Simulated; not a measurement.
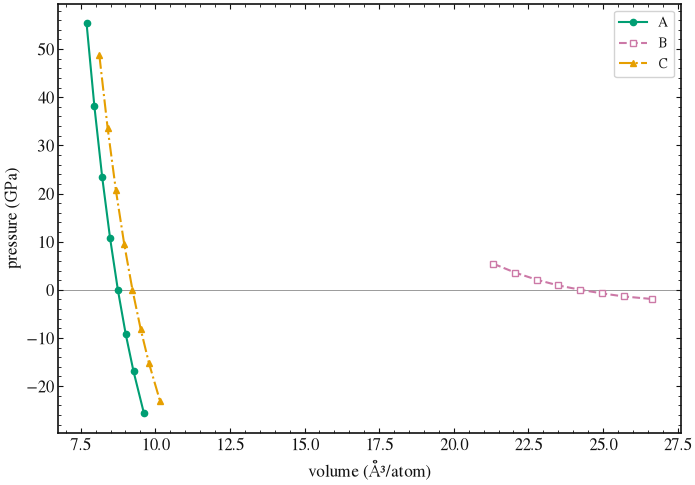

Plotted: pressure against volume, with one curve for each compound, for B₂W, NaHg₂ and NbB₂ (all in space group P6/mmm (No. 191)). The labels are replaced by letters.

Computed with an electronic-structure code: third-order Birch-Murnaghan fit to density functional energies at scaled volumes of the given relaxed cell, shape and atoms relaxed at each volume (as far as symmetry leaves them free); energies count from the fitted minimum; plane waves with PAW datasets, Γ-centred k mesh. Level: r2SCAN, no spin polarisation.

wave cutoff 500 eV; occupations Gaussian; smearing width 0.1 eV.

Q: Which letter stands for which compound?

A: A: B2W; B: NaHg2; C: NbB2.

Timing: 24 of the runs behind this needed 38 s to 3.1 min of wall time each (median 1.7 min), on one thread of Arm Neoverse V1 or Intel Xeon at 2.5 GHz (Skylake/Cascade Lake). Shared hosts; development build.
